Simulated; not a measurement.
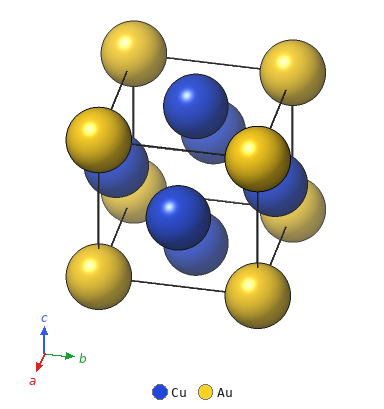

Crystal structure, spheres-only style, seen from a general direction. The edges of the conventional unit cell are marked.

Cu$_{3}$Au, space group Pm-3m (No. 221), a = 3.71 Å, b = 3.71 Å, c = 3.71 Å, α = 90.00°, β = 90.00°, γ = 90.00°.

Setup: unnamed code, DFT r2SCAN, scalar-relativistic, plane waves, PAW; a kinetic-energy cutoff of 500 eV, a 10×10×10 sampling of the Brillouin zone, Gaussian smearing of 0.05 eV, no spin polarisation.

Question: Predict the gap.

Answer: A metal: bands cross the Fermi level.

Question: What is the pressure at this volume?

Answer: The computed pressure is 3.4 GPa (compressed: it would expand).

Starting structure: a structure as deposited in the Crystallography Open Database. The cell was then strained or its atoms displaced on purpose. It was run through an electronic-structure code as a DFT input.

Timing: the r2SCAN single point behind this (4 atoms in its input) took 5 s on 4 threads of Arm Neoverse V2, with a peak memory of 0.55 GiB. The host was shared, so the time is rough. The program was a development build.
